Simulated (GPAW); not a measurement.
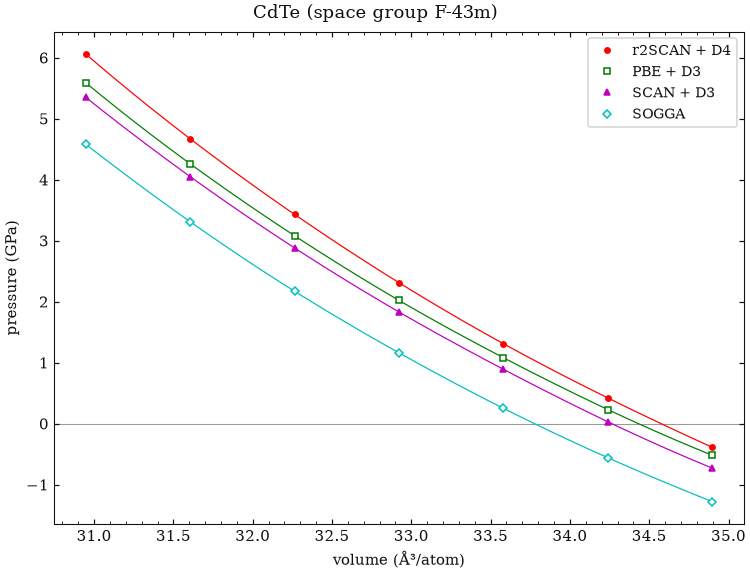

The picture above shows the pressure against volume, with one curve for each functional, for CdTe (space group F-43m).

Calculation (GPAW 26.7.0): PAW DFT in plane waves, on a grid or in atomic orbitals, no spin polarisation; energies at scaled volumes of the given cell, shape and fractions fixed, counted from the fit's minimum, third-order Birch-Murnaghan fit. All runs: no spin polarisation.

k mesh 6×6×6; occupations Fermi–Dirac; smearing width 0.05 eV; wave cutoff 600 eV.

Settings that differ: r2SCAN + D4: potentials GPAW-PAW-data-sets-(gpaw-data-1.2.1); PBE + D3: potentials GPAW-PAW-data-sets-(gpaw-data-1.2.1); SCAN + D3: potentials GPAW-PAW-data-sets-(gpaw-data-1.2.1); SOGGA: potentials PAW-data-sets-made-by gpaw-setup-for-the-functional.

The numbers behind the figure:

r2SCAN + D4:
| volume (Å³/atom) | pressure (GPa) |
| --- | --- |
| 30.95 | 6.06 |
| 31.61 | 4.67 |
| 32.26 | 3.43 |
| 32.92 | 2.31 |
| 33.58 | 1.31 |
| 34.24 | 0.42 |
| 34.90 | −0.39 |

PBE + D3:
| volume (Å³/atom) | pressure (GPa) |
| --- | --- |
| 30.95 | 5.59 |
| 31.61 | 4.26 |
| 32.26 | 3.08 |
| 32.92 | 2.02 |
| 33.58 | 1.08 |
| 34.24 | 0.23 |
| 34.90 | −0.52 |

SCAN + D3:
| volume (Å³/atom) | pressure (GPa) |
| --- | --- |
| 30.95 | 5.35 |
| 31.61 | 4.05 |
| 32.26 | 2.88 |
| 32.92 | 1.83 |
| 33.58 | 0.89 |
| 34.24 | 0.03 |
| 34.90 | −0.73 |

SOGGA:
| volume (Å³/atom) | pressure (GPa) |
| --- | --- |
| 30.95 | 4.58 |
| 31.61 | 3.31 |
| 32.26 | 2.17 |
| 32.92 | 1.16 |
| 33.58 | 0.25 |
| 34.24 | −0.56 |
| 34.90 | −1.28 |

Caveats: the fit and the printed pressures may not fully agree, or the minimum may lie near the end of the range (r2SCAN + D4, SCAN + D3).

Wall times with 2 atoms in the input: PBE+D3 equation of state, 64 s; SOGGA equation of state, 70 s; r2SCAN+D4 equation of state, 4.2 min; SCAN+D3 equation of state, 4.3 min. They ran on one thread of AMD EPYC 7R13 (Zen 3) or Intel Xeon Platinum 8559C (Emerald Rapids). The times give a sense of scale, and aren't a controlled comparison. The hosts were shared, so the times are rough.
